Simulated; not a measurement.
The calculation's input:

```
crystal:
  lattice:
    - [0.0, 2.1897201901, 2.1897201901]
    - [2.1897201901, 0.0, 2.1897201901]
    - [2.1897201901, 2.1897201901, 0.0]
  atoms:
    - { symbol: Si, position: [0.0, 0.0, 0.0] }
    - { symbol: C, position: [0.75, 0.75, 0.75] }
basis:
  ecutwfc: 420
kpoints:
  mp_grid: { grid: [10, 10, 10] }
  band_path:
    path:
      - [[0.0, 0.0, 0.0], [-0.5, -0.5, 0.0], [-0.375, -0.375, 0.25]]
      - [[-0.375, 0.0, 0.375], [0.0, 0.0, 0.0], [0.0, 0.0, 0.5], [-0.5, -0.25, 0.25], [-0.5, -0.5, 0.0]]
    npoints: 14
hamiltonian:
  xc: pbe
scf:
  occupations: { method: gaussian, width: 0.02 }
  n_extra_bands: 6
output:
  forces: true
  stress: true
  eigenvalues: true
  populations: true
  dos: { projected: true, de: 0.02, nscf_kmesh: { grid: [15, 15, 15] } }
  bader: true
  write_density: true
  write_potential: true
  elf: true
  volumetric_format: npy
```

Command:

```sh
dft run input.yaml --threads 1 --pin off --max-ram 2560MiB --backend cpu --events-out ev --progress --plain --runs-dir out
```

Below, planes, directions and counts refer to the conventional cell (a = 4.38 Å, b = 4.38 Å, c = 4.38 Å, α = 90.00°, β = 90.00°, γ = 90.00°).

Space group F-43m; a structure taken from a database or generated by program, which may or may not match a known phase.

Level of theory: DFT PBE, scalar-relativistic, plane waves, PAW.

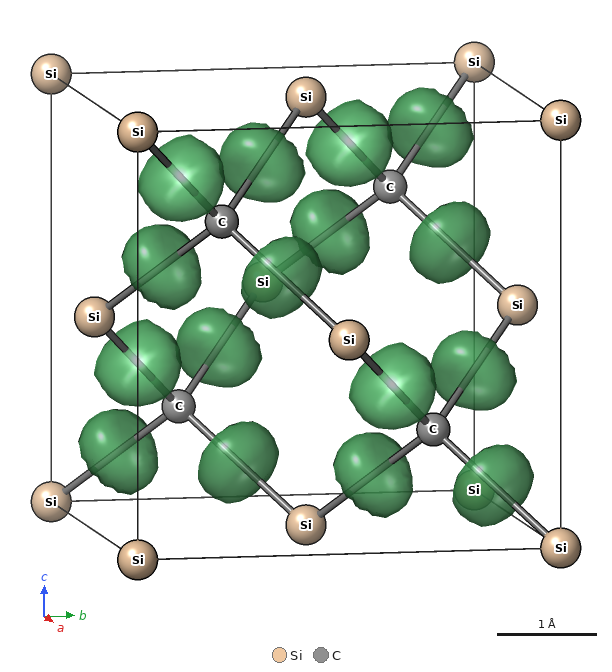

SiC. Isosurface of the ELF at 0.85 (green), seen slightly off an axis. Core shells and regions of very low density are left out. Sticks mark near contacts.

Core electrons are frozen (PAW), and the valence fields are smoothed inside the atomic spheres.

Where are the electrons localised?

Answer. The surface consists of 16 regions between bonded C–Si atoms (shared pairs), counted in one cell of 8 atoms. Any copies at cell faces, edges or corners count once.

Values along some short contacts:
Si–C (1.90 Å): the ELF peaks at about 0.95 between the atoms (a covalent bond).

Does the calculation make it a metal, or give it a gap?

Answer. It is gapped, with a Kohn–Sham gap of 1.4 eV on the k-point mesh (the band edges may lie off the mesh, which would make the gap smaller).

Time and hardware: a run of the PBE single point behind this (2 atoms in its input) took 18 s (wall time) on one thread of Arm Neoverse V2, with a peak memory of 0.26 GiB. The host was shared with other jobs. The program was a development build.
